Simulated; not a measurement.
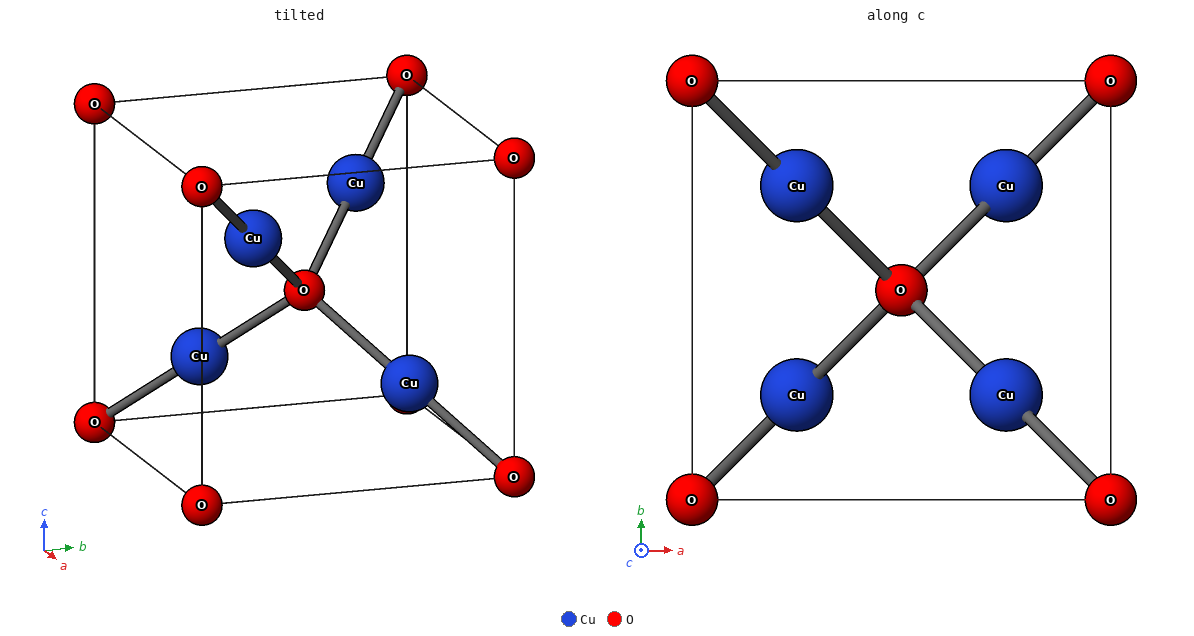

We look at a ball-and-stick model of the crystal slightly off an axis and along the c axis. The conventional unit cell is drawn as a box. Cell: a = 4.22 Å, b = 4.22 Å, c = 4.22 Å, α = 90.00°, β = 90.00°, γ = 90.00°.

The initial geometry was a structure as deposited in the Crystallography Open Database. Earlier steps of the study may have refined or changed the cell and positions. It was run through an electronic-structure code as a DFT input.

**Characterise what is shown.**

The formula is Cu₂O. The lattice is primitive cubic and the space group Pn-3m (No. 224). Type of structure: cuprite (Cu₂O) type. It has 6 atoms to the cell (4 Cu, 2 O). Each Cu has two O in a linear arrangement at about 1.8 Å. The neighbours of O are four Cu in a tetrahedral arrangement at about 1.8 Å. The bonds build a three-dimensional framework.

Electronic-structure method: DFT PBEsol, scalar-relativistic, plane waves, PAW. Parameters: a cutoff energy of 420 eV, an 8×8×8 k-point grid, Gaussian smearing of 0.02 eV, no spin polarisation.

**Classify it as metallic or gapped, with the value.**

A semiconductor at this level, with a gap of 0.56 eV, direct.

**What does a Bader analysis give?**

Cu +0.54 e; O -1.07 e.

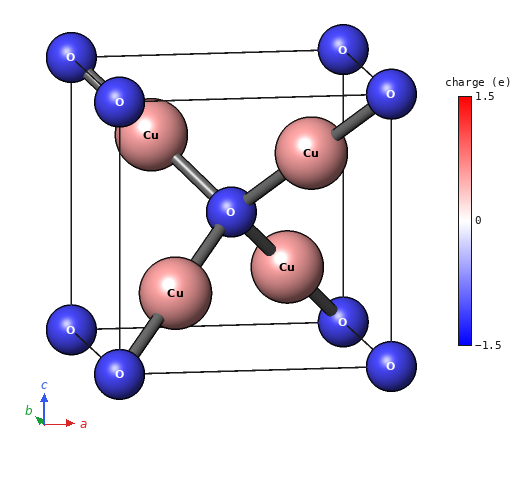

The atoms coloured by those charges. The run's cell of 6 atoms is drawn.

**Is this an equilibrium geometry for the method given?**

Yes. All forces vanish to within 0.01 eV/Å. The pressure is 0.0 GPa, close to zero.

A run of the PBEsol single point behind this (6 atoms in its input) took 45 s on one thread of Intel Xeon 6975P-C (Granite Rapids), with a peak memory of 0.53 GiB. Command: `dft run input.yaml --threads 1 --pin off --max-ram 2560MiB --backend cpu --events-out ev --progress --plain --runs-dir out`. The host was shared, and the program was a development build.
